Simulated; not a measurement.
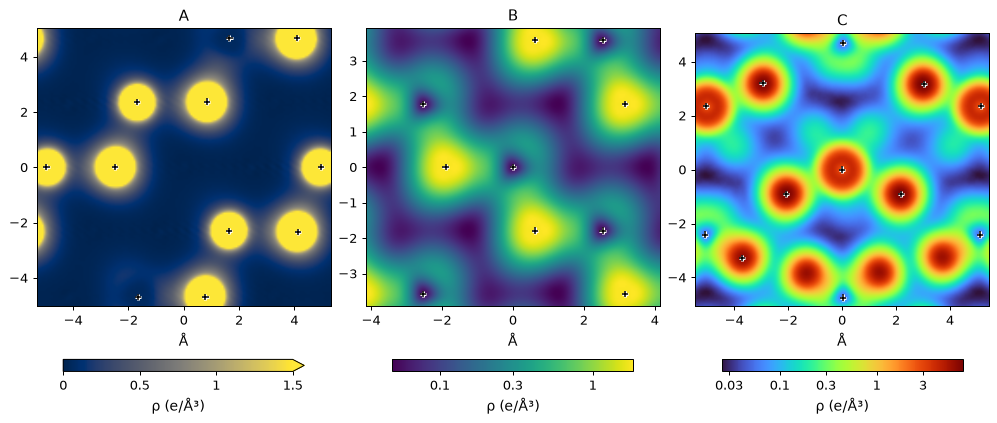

The valence pseudo-density of 3 systems, each on a plane through atoms (crosses mark nuclei in the plane).

Theory: DFT PBE, scalar-relativistic, plane waves, PAW.

System 1: AlZn15Se16 (cell charge +1, with a compensating background) (cell with a defect), the (011̄) plane of the calculation cell. 

```
Al Zn Se
1.0
     5.73176   -5.73176    5.73176
    -5.73176    5.73176    5.73176
    -5.73176   -5.73176   -5.73176
Al Zn Se
1 15 16
Cartesian
  -2.8659 2.8659 5.7318
  -5.7190 -2.8281 2.8786
  -2.8659 -2.8659 5.7318
  -0.0127 0.0127 11.4257
  -8.5598 0.0127 2.8786
  -0.0127 -2.8281 8.5849
  2.8659 -2.8659 5.7318
  -0.0127 -5.7445 0.0378
  2.8281 -5.7445 2.8786
  -5.7190 -2.9037 -2.8786
  0.0127 -0.0127 5.6939
  -2.8659 -2.8659 0.0000
  -2.9037 -5.7190 2.8532
  -0.0127 -2.9037 2.8786
  -5.7190 0.0127 0.0378
  -2.8281 -0.0127 2.8532
  -4.2753 4.2753 7.1411
  -1.4261 -7.1579 -1.4235
  1.4261 -7.1742 1.4398
  4.3056 -4.3056 7.1552
  -4.2894 -4.3056 -1.4398
  4.2894 -7.1579 4.2920
  1.4261 -1.4261 7.1552
  -1.4424 -4.3056 1.4398
  1.4261 -4.3056 4.3083
  -7.1883 -1.4565 -1.4094
  -1.4565 1.4565 7.1411
  -4.2894 -1.4261 1.4398
  -4.3056 -4.2894 4.2920
  -1.4261 -1.4424 4.2920
  -1.4261 -4.2894 7.1715
  -4.2753 1.4565 4.3224
```

System 2: LiZr6Si6O24 (cell with a defect), the (110) plane of the calculation cell. Spin-polarised.

```
Zr Si O Li
1.0
     0.00000    6.67752    0.00000
    -6.67752    0.00000    0.00000
     3.33876   -3.33876    9.03522
Zr Si O Li
6 6 24 1
Cartesian
  0.0128 0.0647 6.0040
  -0.0366 0.0226 0.0646
  -3.3323 3.3748 3.0330
  0.0102 3.3858 1.5543
  -3.3499 0.0304 4.5119
  0.0963 3.2871 7.5461
  -3.3099 3.3611 0.0369
  -0.0125 0.0471 3.0341
  -3.3105 3.3581 6.0290
  -3.3720 0.0407 1.5216
  0.0053 3.4007 4.5424
  -3.4287 0.1241 7.5509
  -0.0016 -1.2163 7.9910
  -0.0078 5.4899 1.9661
  -3.3015 2.1336 4.9548
  -2.1300 0.0241 0.4574
  1.2332 3.3841 3.4579
  -2.1343 0.0106 6.5331
  -4.5840 0.0547 0.4279
  -1.2232 3.3929 3.4609
  2.0853 0.0923 6.4330
  -0.0172 1.2701 1.9479
  -3.3337 4.6000 4.9662
  0.0294 1.2283 7.9744
  -4.5605 3.3673 1.0893
  -1.2350 0.0440 4.1225
  2.1582 3.3535 7.1247
  -3.3528 1.2649 2.6083
  0.0068 -2.0637 5.6342
  -3.3887 1.2947 8.6611
  -3.3625 5.4879 2.6038
  0.0148 2.1594 5.6087
  -3.3356 -1.1618 8.5836
  1.2236 0.0469 4.1008
  -2.0734 3.4050 7.1095
  -2.0953 3.3577 1.1205
  -1.7688 -1.5244 7.5987
```

System 3: SiC, the (100) plane of the calculation cell. Space group F-43m; a cell that goes back to a database of computed crystals (as listed there, or changed since), not necessarily the ambient phase.

> Match each panel to its system.

Panel A is system 1, AlZn15Se16: the plane holds Al, Zn and Se. Al–Se (2.44 Å): ρ at the midpoint is about 0.5 e/Å³. Panel B is system 3, SiC: the plane holds Si and C. Si–C (1.90 Å): ρ is about 0.87 e/Å³ halfway. Panel C is system 2, LiZr6Si6O24: the plane holds Zr, Si and O. Si–O (1.64 Å): the density is about 1.2 e/Å³ at the midpoint.

Wall time of the runs: PBE single point (32 atoms), 1.9 s; PBE relaxation (2 runs, 32 to 37 atoms), 43 s to 5.4 min each. They ran on 8 threads of Arm Neoverse V1. Launch command: `dft run input.yaml --threads 8 --pin off --max-ram 16384MiB --backend cpu --events-out ev --progress --plain --runs-dir out`. The times give a sense of scale, and aren't a controlled comparison. The hosts were shared, so the times are rough. The program was a development build.
